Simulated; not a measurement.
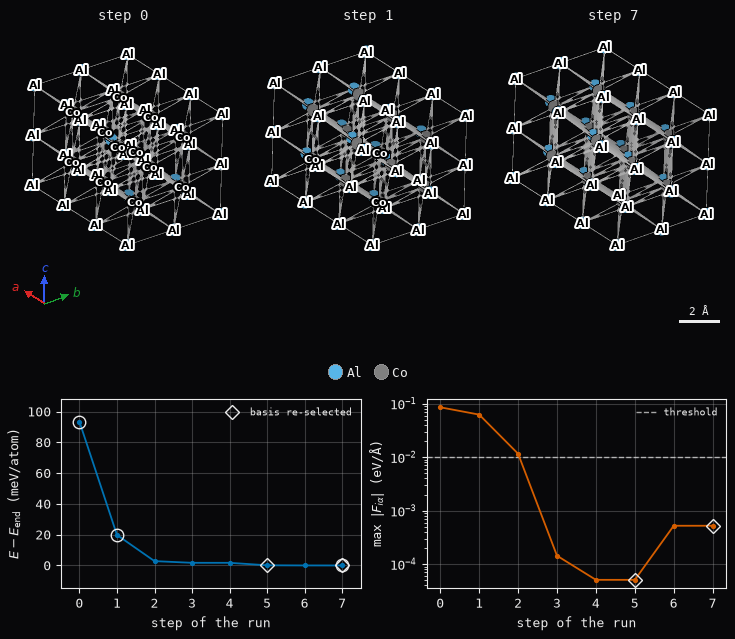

Frames of a relaxation of a crystal of AlCo (set up in P1), marked on the history of the run. A ball-and-stick model of the cell of the calculation, repeated 3 × 2 × 2 with one cell outlined, seen from a free direction.

Case: cell sheared at random, sigma 0.06, atoms nudged by 0.01 Å; relaxed back.

Method: DFT PBE, scalar-relativistic, plane waves, PAW. Settings: plane-wave cutoff 420 eV; k-point mesh 12 × 12 × 12; occupations gaussian; smearing width 0.15 eV; no spin polarisation; cell and atoms relaxed; force threshold 0.01 eV/Å; at most 80 steps.

> What happens along the run?

The largest moves relative to the cell, 0.008 Å, are those of Al and Co atoms. Largest moves by element: Al 0.008 Å, Co 0.008 Å. The volume changes by +0.6 %, with a 2.630 → 2.852 Å (+8.5 %), b 3.015 → 2.852 Å (−5.4 %), c 2.914 → 2.852 Å (−2.1 %), α 92.9° → 90.0°, β 92.0° → 90.0°, γ 88.4° → 90.0°. Some distances before and after: Al–Al 2.630 → 2.852 Å, Co–Co 2.630 → 2.852 Å, Co–Co 3.015 → 2.852 Å, Al–Al 3.015 → 2.852 Å. The space group (tolerance 0.01 Å) goes from P1 (No. 1) to Pm-3m (No. 221). Over 5 accepted moves (7 points after the start) the energy falls by 93.5 meV per atom. The largest force component goes from 0.086 to 0.00052 eV/Å. Pressure: 3.96 GPa at the start and 0.04 GPa at the end. At 2 points the geometry stayed and the basis and grid were re-selected for the new cell (energy shift of 1.6 meV per atom at most each time). Energy changes below include the shifts from bases selected anew. From step 0 to 1: volume +0.3 %, energy −73.7 meV per atom. From step 1 to 7: volume +0.3 %, energy −19.8 meV per atom.

The PBE cell relaxation behind this (2 atoms in its input) took 1.7 min of wall time on one thread of AMD EPYC 9R45 (Zen 5), with a peak memory of 0.7 GiB. The command was `dft run input.yaml --threads 1 --pin off --max-ram 2560MiB --backend cpu --events-out ev --progress --plain --runs-dir out`. The host was shared, so the time is rough. The program was a development build.
